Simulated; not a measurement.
**Geometry relaxation of Al (part 2 of 2)**

Continued. System: Al (interface cell, 22 atoms in the cell). Method: DFT PBE, scalar-relativistic, plane waves, PAW, no spin polarisation; cutoff 420 eV, 12×12×2 k-mesh, Gaussian smearing of 0.1 eV. The structure derives from an entry of the Crystallography Open Database. It belongs to a series of runs on one base structure; here: symmetric tilt boundary Sigma 11 (3 1 1), mirror on a plane, shift [0, 0].

Geometry of the input (Å; fractional positions):
```
2.8577  0.0000  0.0000
-1.4289  4.7390  0.0000
0.0000  0.0000  27.1080
Al 0.0000  0.0000  0.0000
Al 0.1818  0.3636  0.1349
Al 0.3636  0.7273  0.2697
Al 0.4545  0.9091  0.0899
Al 0.0909  0.1818  0.3147
Al 0.2727  0.5455  0.4495
Al 0.6364  0.2727  0.2248
Al 0.8182  0.6364  0.3596
Al 0.7273  0.4545  0.0450
Al 0.9091  0.8182  0.1798
Al 0.5455  0.0909  0.4046
Al 0.1818  0.3636  0.8596
Al 0.3636  0.7273  0.7248
Al 0.4545  0.9091  0.9046
Al 0.0909  0.1818  0.6798
Al 0.2727  0.5455  0.5450
Al 0.6364  0.2727  0.7697
Al 0.8182  0.6364  0.6349
Al 0.7273  0.4545  0.9495
Al 0.9091  0.8182  0.8147
Al 0.5455  0.0909  0.5899
Al 0.0000  0.0000  0.5000
```

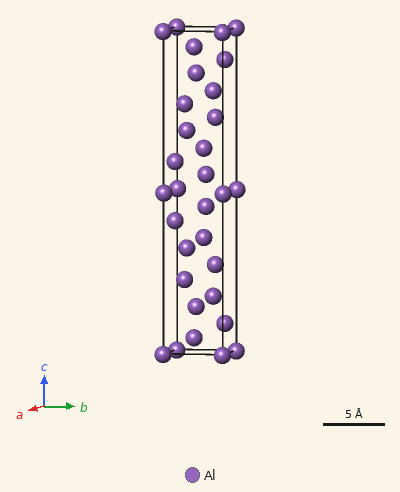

**Figure 1.** The geometry at step 3 of the log (spheres-only view of the cell of the calculation, seen slightly off an axis).

Output, continued:
```
  k-point 0: bands = ["-3.2403", "-3.1041", "-2.9544", "-2.4957", "-2.3289", "-1.4794", "-1.3322", "-0.0655", "0.0370", "1.7426", "1.7535", "3.1678", "3.2059", "3.2714", "3.3674", "3.4182", "3.5371", "3.8410", "3.8676", "3.9086", "3.9227", "4.0682", "4.1553", "4.8628", "4.8841", "5.0293", "5.0481", "5.9235", "5.9386", "6.2134", "6.3172", "6.5748", "6.8256", "7.9897", "8.0662", "8.1908", "8.2056", "9.4918", "9.5003", "10.1450", "10.1457", "10.1536", "10.1553", "12.4880", "12.5154", "12.5283", "12.5401", "12.5459", "12.5594", "14.8719", "14.8848", "14.9661", "15.0102", "15.0222", "15.1247"]
  k-point 1: bands = ["-3.1943", "-3.1943", "-2.7669", "-2.7669", "-1.9556", "-1.9556", "-0.7561", "-0.7561", "0.8228", "0.8228", "2.7535", "2.7535", "3.2116", "3.2116", "3.2620", "3.2620", "3.6263", "3.6263", "3.7065", "3.7065", "4.4066", "4.4066", "4.4521", "4.4521", "5.0322", "5.0322", "5.5294", "5.5294", "5.5917", "5.5917", "6.8961", "6.8961", "7.2163", "7.2163", "8.1027", "8.1027", "9.0973", "9.0973", "9.1346", "9.1346", "10.9543", "10.9543", "11.2689", "11.2689", "11.3266", "11.3266", "13.7823", "13.7823", "13.8504", "13.8504", "14.2023", "14.2023", "14.8988", "14.8988", "14.9369"]
  k-point 2: bands = ["-3.1946", "-3.0584", "-2.9088", "-2.4502", "-2.2836", "-1.4343", "-1.2873", "-0.0209", "0.0808", "1.7865", "1.7892", "2.1940", "2.3179", "2.4755", "2.9018", "3.0716", "3.8584", "3.8622", "3.9198", "4.0491", "4.3264", "4.4317", "4.5832", "4.9716", "5.1307", "5.2221", "5.3289", "5.9238", "6.0972", "6.2866", "6.3705", "7.0191", "7.1560", "7.4950", "7.5669", "9.0241", "9.0933", "9.1947", "9.2077", "9.6021", "9.6243", "11.1513", "11.1798", "11.5747", "11.6056", "12.5859", "12.5999", "13.4990", "13.5207", "14.2669", "14.2990", "14.4539", "14.5587", "14.7119", "15.0730"]
  k-point 85: bands = ["1.2567", "1.2567", "1.6665", "1.6665", "2.4424", "2.4424", "2.8199", "2.8199", "2.8523", "2.8523", "3.2172", "3.2172", "3.2705", "3.2705", "3.5898", "3.5898", "4.0011", "4.0011", "4.0451", "4.0451", "5.0662", "5.0662", "5.1489", "5.1489", "5.2620", "5.2620", "6.5033", "6.5033", "6.5902", "6.5902", "7.0590", "7.0590", "7.6182", "7.6182", "7.7687", "7.7687", "7.8449", "7.8449", "8.0149", "8.0149", "8.3910", "8.3910", "8.6988", "8.6988", "8.8067", "8.8067", "9.2439", "9.2439", "9.4226", "9.4226", "9.8042", "9.8042", "9.9491", "9.9491", "10.9243"]
--- Relaxed structure (3 steps of the walk, 3 accepted, 1 SCFs on fresh bases) ---
  F+E_penalty+E_count = -11824.79607305 eV   max|allowed force component| = 8.087e-3 eV/Å   (the final SCF, on the basis selected at the relaxed cell)
  cell:  # Å, volume = 365.9452 Å³
    - [2.857741536, 2.7764467978667617e-116, 0.0]
    - [-1.428870768, 4.7390282114, 0.0]
    - [0.0, 0.0, 27.021151640483062]
  atoms:
    - { symbol: Al, position: [-0.0037797293354569768, -0.0075594586709139535, -0.002534764916904188] }
    - { symbol: Al, position: [0.18062680188549388, 0.36125360377098775, 0.13577784114915903] }
    - { symbol: Al, position: [0.36372598840984827, 0.7274519768196965, 0.26957637647684507] }
    - { symbol: Al, position: [0.45410619502230837, 0.9082123900446167, 0.08911271483429921] }
    - { symbol: Al, position: [0.09104271956853996, 0.18208543913707992, 0.3154524862850869] }
    - { symbol: Al, position: [0.2735439113353036, 0.5470878226706072, 0.44786168786406405] }
    - { symbol: Al, position: [0.6359416541868845, 0.27188330837376906, 0.22541338581077913] }
    - { symbol: Al, position: [0.8189913279919894, 0.6379826559839786, 0.3592032127141299] }
    - { symbol: Al, position: [0.7261840450097401, 0.4523680900194803, 0.047103787664767575] }
    - { symbol: Al, position: [0.9085874296116352, 0.8171748592232703, 0.17952400725061843] }
    - { symbol: Al, position: [0.5455767552027784, 0.09115351040555693, 0.405842147367155] }
    - { symbol: Al, position: [0.18100867200801077, 0.36201734401602154, 0.8592032127141299] }
    - { symbol: Al, position: [0.3640583458131155, 0.728116691626231, 0.7254133858107793] }
    - { symbol: Al, position: [0.45442324479722157, 0.9088464895944431, 0.9058421473671551] }
    - { symbol: Al, position: [0.09141257038836496, 0.18282514077672993, 0.6795240072506186] }
    - { symbol: Al, position: [0.2738159549902599, 0.5476319099805198, 0.5471037876647675] }
    - { symbol: Al, position: [0.6362740115901518, 0.27254802318030363, 0.7695763764768452] }
    - { symbol: Al, position: [0.8193731981145062, 0.6387463962290123, 0.6357778411491591] }
    - { symbol: Al, position: [0.7264560886646965, 0.45291217732939293, 0.9478616878640641] }
    - { symbol: Al, position: [0.9089572804314601, 0.8179145608629202, 0.8154524862850868] }
    - { symbol: Al, position: [0.5458938049776917, 0.09178760995538346, 0.5891127148342992] }
    - { symbol: Al, position: [0.0037797293354569768, 0.0075594586709139535, 0.49746523508309587] }
--- Löwdin populations: 22 sites ---
  site symbol       q [e]
     0     Al      2.9324
     1     Al      2.9480
     2     Al      2.9592
     3     Al      2.9590
     4     Al      2.9558
     5     Al      2.9745
     6     Al      2.9592
     7     Al      2.9480
     8     Al      2.9745
     9     Al      2.9558
    10     Al      2.9589
    11     Al      2.9480
    12     Al      2.9592
    13     Al      2.9589
    14     Al      2.9558
    15     Al      2.9745
    16     Al      2.9592
    17     Al      2.9480
    18     Al      2.9745
    19     Al      2.9558
    20     Al      2.9590
    21     Al      2.9324
  spilling = 0.014388 (of n_electrons = 66.000000)
```

File populations.tsv:
```
# site	symbol	l	j	q
# orbitals = lowdin
# n_electrons = 66.000000
# spilling = 0.014388
0	Al	0_3S	-	0.957243
0	Al	1_3P	-	1.975138
1	Al	0_3S	-	0.917258
1	Al	1_3P	-	2.030720
2	Al	0_3S	-	0.922805
2	Al	1_3P	-	2.036376
3	Al	0_3S	-	0.927344
3	Al	1_3P	-	2.031617
4	Al	0_3S	-	0.922535
4	Al	1_3P	-	2.033252
5	Al	0_3S	-	0.935936
5	Al	1_3P	-	2.038570
6	Al	0_3S	-	0.922833
6	Al	1_3P	-	2.036327
7	Al	0_3S	-	0.917185
7	Al	1_3P	-	2.030824
8	Al	0_3S	-	0.935880
8	Al	1_3P	-	2.038658
9	Al	0_3S	-	0.922644
9	Al	1_3P	-	2.033151
10	Al	0_3S	-	0.927215
10	Al	1_3P	-	2.031686
11	Al	0_3S	-	0.917185
11	Al	1_3P	-	2.030824
12	Al	0_3S	-	0.922833
12	Al	1_3P	-	2.036327
13	Al	0_3S	-	0.927215
13	Al	1_3P	-	2.031686
14	Al	0_3S	-	0.922644
14	Al	1_3P	-	2.033151
15	Al	0_3S	-	0.935880
15	Al	1_3P	-	2.038658
16	Al	0_3S	-	0.922805
16	Al	1_3P	-	2.036376
17	Al	0_3S	-	0.917258
17	Al	1_3P	-	2.030720
18	Al	0_3S	-	0.935936
18	Al	1_3P	-	2.038570
19	Al	0_3S	-	0.922535
19	Al	1_3P	-	2.033252
20	Al	0_3S	-	0.927344
20	Al	1_3P	-	2.031617
21	Al	0_3S	-	0.957243
21	Al	1_3P	-	1.975138
```

Trajectory as extended XYZ (Å, eV, eV/Å), 4 frames, from step=1 to step=4:
```
22
Lattice="2.8577 0.0000 0.0000 -1.4289 4.7390 0.0000 0.0000 0.0000 27.1080" Properties=species:S:1:pos:R:3:forces:R:3 step=1 energy=-11824.71670 pressure_GPa=-0.08
Al    0.0000    0.0000    0.0000    0.0000  -0.1322  -0.2797
Al    0.0000    1.7233    3.6556    0.0000   0.0083  -0.0012
Al    0.0000    3.4466    7.3113    0.0000  -0.0071  -0.0060
Al    0.0000    4.3082    2.4371    0.0000  -0.0211  -0.0065
Al    0.0000    0.8616    8.5298    0.0000   0.0119   0.0151
Al    0.0000    2.5849   12.1855    0.0000  -0.0468  -0.4446
Al    1.4289    1.2925    6.0927    0.0000   0.0091   0.0111
Al    1.4289    3.0157    9.7484    0.0000   0.0019   0.0081
Al    1.4289    2.1541    1.2185    0.0000   0.0767   0.5138
Al    1.4289    3.8774    4.8742    0.0000  -0.0106  -0.0128
Al    1.4289    0.4308   10.9669    0.0000  -0.0175   0.2028
Al    0.0000    1.7233   23.3024    0.0000  -0.0019   0.0081
Al    0.0000    3.4466   19.6467    0.0000  -0.0091   0.0111
Al    0.0000    4.3082   24.5209    0.0000   0.0175   0.2028
Al    0.0000    0.8616   18.4282    0.0000   0.0106  -0.0128
Al    0.0000    2.5849   14.7725    0.0000  -0.0767   0.5138
Al    1.4289    1.2925   20.8653    0.0000   0.0071  -0.0060
Al    1.4289    3.0157   17.2096    0.0000  -0.0083  -0.0012
Al    1.4289    2.1541   25.7394    0.0000   0.0468  -0.4446
Al    1.4289    3.8774   22.0838    0.0000  -0.0119   0.0151
Al    1.4289    0.4308   15.9911    0.0000   0.0211  -0.0065
Al    0.0000    0.0000   13.5540    0.0000   0.1322  -0.2797
22
Lattice="2.8577 0.0000 0.0000 -1.4289 4.7390 0.0000 0.0000 0.0000 26.9711" Properties=species:S:1:pos:R:3:forces:R:3 step=2 energy=-11824.79227 pressure_GPa=0.23
Al    0.0000   -0.0340   -0.0820    0.0000   0.0218   0.0761
Al    0.0000    1.7164    3.6533    0.0000  -0.0170   0.0240
Al    0.0000    3.4463    7.2788    0.0000   0.0045  -0.0113
Al    0.0000    4.3026    2.4080    0.0000   0.0229  -0.0389
Al    0.0000    0.8623    8.5102    0.0000  -0.0106   0.0118
Al    0.0000    2.5812   12.0772    0.0000   0.0223  -0.0097
Al    1.4289    1.2903    6.0777    0.0000  -0.0063   0.0021
Al    1.4289    3.0186    9.6985    0.0000   0.0067  -0.0405
Al    1.4289    2.1476    1.2577    0.0000  -0.0158   0.0538
Al    1.4289    3.8729    4.8478    0.0000   0.0080  -0.0107
Al    1.4289    0.4238   10.9543    0.0000   0.0039  -0.0566
Al    0.0000    1.7204   23.1840    0.0000  -0.0067  -0.0405
Al    0.0000    3.4487   19.5633    0.0000   0.0063   0.0021
Al    0.0000    4.3153   24.4399    0.0000  -0.0039  -0.0566
Al    0.0000    0.8661   18.3333    0.0000  -0.0080  -0.0107
Al    0.0000    2.5914   14.7432    0.0000   0.0158   0.0538
Al    1.4289    1.2928   20.7643    0.0000  -0.0045  -0.0113
Al    1.4289    3.0226   17.1388    0.0000   0.0170   0.0240
Al    1.4289    2.1578   25.5627    0.0000  -0.0223  -0.0097
Al    1.4289    3.8767   21.9958    0.0000   0.0106   0.0118
Al    1.4289    0.4364   15.8935    0.0000  -0.0229  -0.0389
Al    0.0000    0.0340   13.4036    0.0000  -0.0218   0.0761
22
Lattice="2.8577 0.0000 0.0000 -1.4289 4.7390 0.0000 0.0000 0.0000 27.0212" Properties=species:S:1:pos:R:3:forces:R:3 step=3 energy=-11824.79656 pressure_GPa=0.08
Al    0.0000   -0.0358   -0.0685    0.0000   0.0044   0.0021
Al    0.0000    1.7120    3.6689    0.0000  -0.0003   0.0073
Al    0.0000    3.4474    7.2843    0.0000   0.0018  -0.0010
Al    0.0000    4.3040    2.4079    0.0000  -0.0015   0.0015
Al    0.0000    0.8629    8.5239    0.0000  -0.0003   0.0012
Al    0.0000    2.5927   12.1017    0.0000   0.0026  -0.0032
Al    1.4289    1.2885    6.0909    0.0000  -0.0026  -0.0003
Al    1.4289    3.0234    9.7061    0.0000   0.0017  -0.0082
Al    1.4289    2.1438    1.2728    0.0000  -0.0003   0.0035
Al    1.4289    3.8726    4.8509    0.0000   0.0009  -0.0015
Al    1.4289    0.4320   10.9663    0.0000   0.0017  -0.0014
Al    0.0000    1.7156   23.2167    0.0000  -0.0017  -0.0082
Al    0.0000    3.4506   19.6015    0.0000   0.0026  -0.0003
Al    0.0000    4.3070   24.4769    0.0000  -0.0017  -0.0014
Al    0.0000    0.8664   18.3615    0.0000  -0.0009  -0.0015
Al    0.0000    2.5952   14.7834    0.0000   0.0003   0.0035
Al    1.4289    1.2916   20.7948    0.0000  -0.0018  -0.0010
Al    1.4289    3.0270   17.1794    0.0000   0.0003   0.0073
Al    1.4289    2.1464   25.6123    0.0000  -0.0026  -0.0032
Al    1.4289    3.8761   22.0345    0.0000   0.0003   0.0012
Al    1.4289    0.4350   15.9185    0.0000   0.0015   0.0015
Al    0.0000    0.0358   13.4421    0.0000  -0.0044   0.0021
22
Lattice="2.8577 0.0000 0.0000 -1.4289 4.7390 0.0000 0.0000 0.0000 27.0212" Properties=species:S:1:pos:R:3:forces:R:3 step=4 energy=-11824.79607 pressure_GPa=0.08
Al    0.0000   -0.0358   -0.0685    0.0000   0.0044   0.0019
Al    0.0000    1.7120    3.6689    0.0000  -0.0003   0.0073
Al    0.0000    3.4474    7.2843    0.0000   0.0018  -0.0011
Al    0.0000    4.3040    2.4079    0.0000  -0.0015   0.0015
Al    0.0000    0.8629    8.5239    0.0000  -0.0003   0.0012
Al    0.0000    2.5927   12.1017    0.0000   0.0026  -0.0032
Al    1.4289    1.2885    6.0909    0.0000  -0.0026  -0.0003
Al    1.4289    3.0234    9.7061    0.0000   0.0017  -0.0081
Al    1.4289    2.1438    1.2728    0.0000  -0.0003   0.0034
Al    1.4289    3.8726    4.8509    0.0000   0.0009  -0.0014
Al    1.4289    0.4320   10.9663    0.0000   0.0017  -0.0013
Al    0.0000    1.7156   23.2167    0.0000  -0.0017  -0.0081
Al    0.0000    3.4506   19.6015    0.0000   0.0026  -0.0003
Al    0.0000    4.3070   24.4769    0.0000  -0.0017  -0.0013
Al    0.0000    0.8664   18.3615    0.0000  -0.0009  -0.0014
Al    0.0000    2.5952   14.7834    0.0000   0.0003   0.0034
Al    1.4289    1.2916   20.7948    0.0000  -0.0018  -0.0011
Al    1.4289    3.0270   17.1794    0.0000   0.0003   0.0073
Al    1.4289    2.1464   25.6123    0.0000  -0.0026  -0.0032
Al    1.4289    3.8761   22.0345    0.0000   0.0003   0.0012
Al    1.4289    0.4350   15.9185    0.0000   0.0015   0.0015
Al    0.0000    0.0358   13.4421    0.0000  -0.0044   0.0019
```

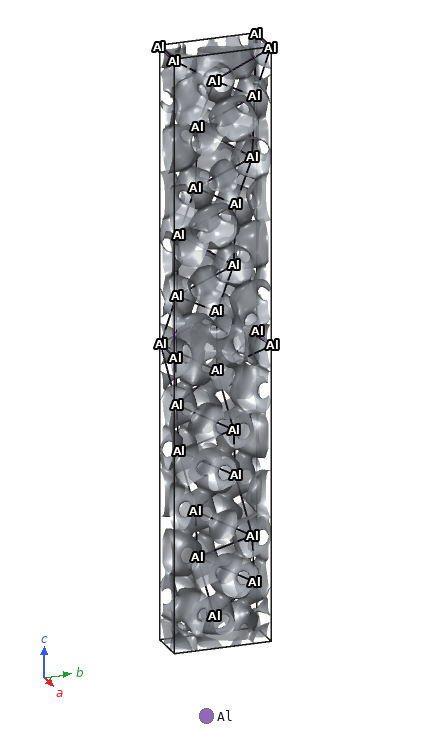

**Figure 2.** Isosurface of the electron localisation function at 0.55 (grey), seen at an oblique angle. Core shells and regions of very low density are left out. Sticks mark near contacts. The outline is the calculation cell. Values along some short contacts: Al–Al (2.82 Å): the ELF peaks at about 0.65 between the atoms. The fields are those of the smooth PAW valence density.

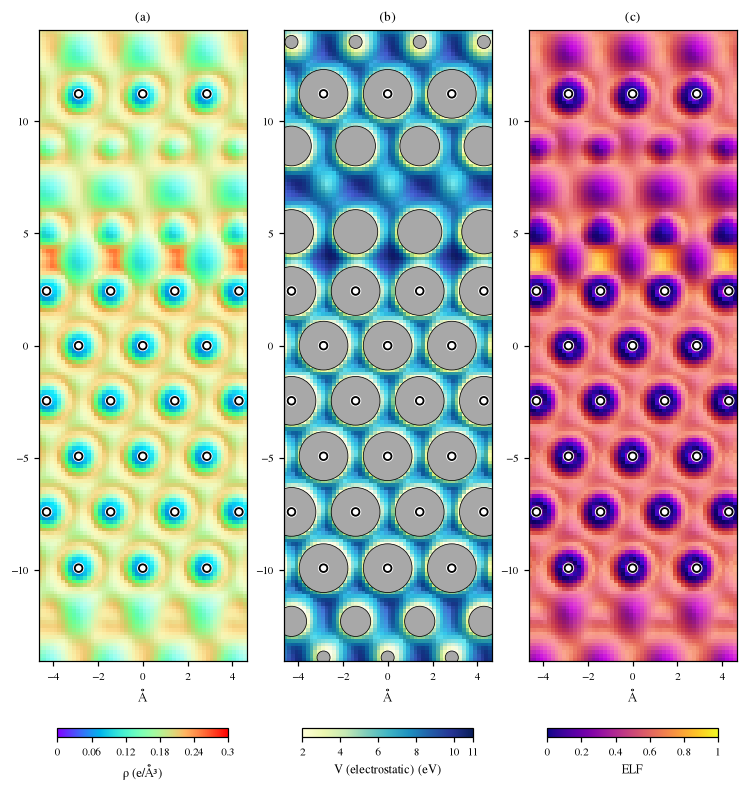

**Figure 3.** (a) valence pseudo-density; (b) electrostatic potential (local pseudopotential plus Hartree) felt by an electron; (c) electron localisation function on the (011̄) plane of the calculation cell. Circles mark the nuclei in the plane (Al). Grey discs, where drawn, cover atomic cores. Al–Al (2.84 Å): the density is about 0.21 e/Å³ at the midpoint; the ELF peaks at about 0.65 between the atoms. Away from the nuclei the density in this plane falls to 0.1 e/Å³ at its lowest. Outside the cores the potential energy rises away from the atoms and is highest about 1.9 Å from the nearest atoms; outside the discs it spans about 8 eV, and its zero is arbitrary.

Cost: a run of the PBE cell relaxation behind this (22 atoms in its input) took 3.4 min (wall time) on 4 threads of Arm Neoverse V2, with a peak memory of 1.6 GiB. The command was `dft run input.yaml --threads 4 --pin off --max-ram 12288MiB --backend cpu --events-out ev --progress --plain --runs-dir out`. The host was shared, so the time is rough. The program was a development build.
